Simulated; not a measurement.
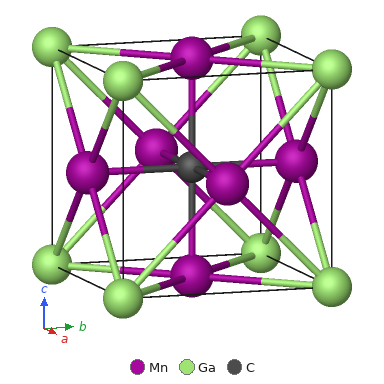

System: Mn₃GaC, space group Pm-3m (No. 221). The picture shows the cell.

The given structure:
```yaml
crystal:
  lattice:
    - [3.89600, 0.00000, 0.00000]
    - [0.00000, 3.89600, 0.00000]
    - [0.00000, 0.00000, 3.89600]
  atoms:
    - { symbol: Mn, position: [0.00000, 0.50000, 0.50000] }
    - { symbol: Mn, position: [0.50000, 0.00000, 0.50000] }
    - { symbol: Mn, position: [0.50000, 0.50000, 0.00000] }
    - { symbol: Ga, position: [0.00000, 0.00000, 0.00000] }
    - { symbol: C, position: [0.50000, 0.50000, 0.50000] }
```

Input of one of the runs behind the figure:
```
crystal:
  lattice:
    - [3.896, 0.0, 0.0]
    - [0.0, 3.896, 0.0]
    - [0.0, 0.0, 7.792]
  atoms:
    - { symbol: Mn, position: [0.0, 0.5, 0.25], spin: 4.0 }
    - { symbol: Mn, position: [0.5, 0.0, 0.25], spin: 4.0 }
    - { symbol: Mn, position: [0.5, 0.5, 0.0], spin: 4.0 }
    - { symbol: Ga, position: [0.0, 0.0, 0.0] }
    - { symbol: C, position: [0.5, 0.5, 0.25] }
    - { symbol: Mn, position: [0.0, 0.5, 0.75], spin: -4.0 }
    - { symbol: Mn, position: [0.5, 0.0, 0.75], spin: -4.0 }
    - { symbol: Mn, position: [0.5, 0.5, 0.5], spin: -4.0 }
    - { symbol: Ga, position: [0.0, 0.0, 0.5] }
    - { symbol: C, position: [0.5, 0.5, 0.75] }
basis:
  ecutwfc: 420
kpoints:
  mp_grid: { grid: [10, 10, 5] }
hamiltonian:
  xc: pbe
scf:
  occupations: { method: gaussian, width: 0.1 }
  lower_state_search: "off"
output:
  forces: true
  stress: true
  eigenvalues: true
  populations: true
  write_density: true
  write_potential: true
  elf: true
  volumetric_format: npy
magnetization:
  spin_polarized: true
```

Launched with:
```bash
dft run input.yaml --threads 1 --pin off --max-ram 2560MiB --backend cpu --events-out ev --progress --plain --runs-dir out
```

Computed with an electronic-structure code: several magnetic starts of one crystal ranked at fixed atoms, signs over the magnetic atoms (u up, d down), a propagation vector with a half doubling the cell with reversed moments; plane-wave DFT of a periodic cell. Level: PBE.

```
                setting        value
            cell charge          0 e
exact exchange fraction            0
             potentials  PAW default
            wave cutoff       420 eV
                 k mesh     10x10x10
        occupation rule     Gaussian
       occupation width       0.1 eV
```

The k mesh is that of the cell as given; doubled cells use half as many points along the doubled vectors; key: 1 = non-magnetic; 2 = ferromagnetic; 3 = parallel large; 4 = ferrimagnetic (signs uud); 5 = antiferromagnetic doubled q=(0 0 1/2); 6 = antiferromagnetic doubled q=(0 1/2 1/2); 7 = antiferromagnetic doubled q=(1/2 1/2 1/2); 8 = parallel small.

What does the calculation give for the energy above the lowest of each magnetic start?

Among these starts the lowest is no. 7; the next, no. 2, is 2 meV/atom higher. In rising order: no. 7 (0), no. 2 (2), no. 8 (2), no. 3 (2), no. 6 (2), no. 5 (5), no. 4 (10), no. 1 (134), in meV/atom. The largest site moment, in μB, is 0.000 for no. 1, 1.738 for no. 2, 1.737 for no. 3, 2.124 for no. 4, 1.864 for no. 5, 2.133 for no. 6, 1.572 for no. 7 and 1.737 for no. 8. The final order is non-magnetic for no. 1, ferromagnetic for no. 2, ferromagnetic for no. 3, ferrimagnetic for no. 4, antiferromagnetic for no. 5, antiferromagnetic for no. 6, antiferromagnetic for no. 7 and ferromagnetic for no. 8.

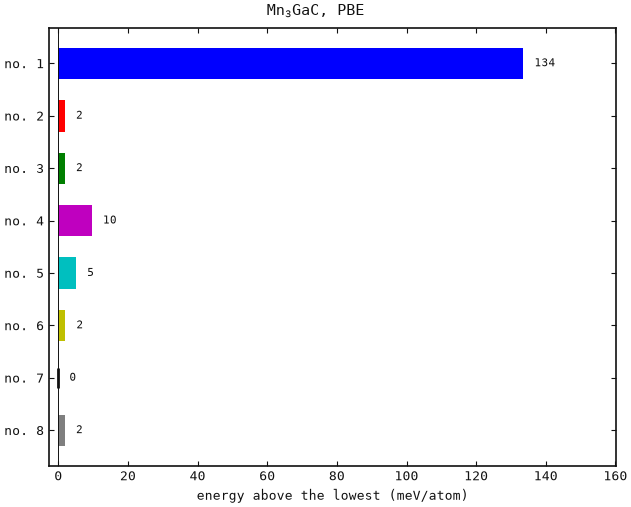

Timing: 8 timed runs behind this (PBE single point; inputs of 5 to 10 atoms) took 5.5 s to 2.8 min of wall time each (median 63 s), on one thread of Intel Xeon at 2.8 GHz (Skylake/Cascade Lake). The hosts were shared, so the times are rough. The program was a development build.
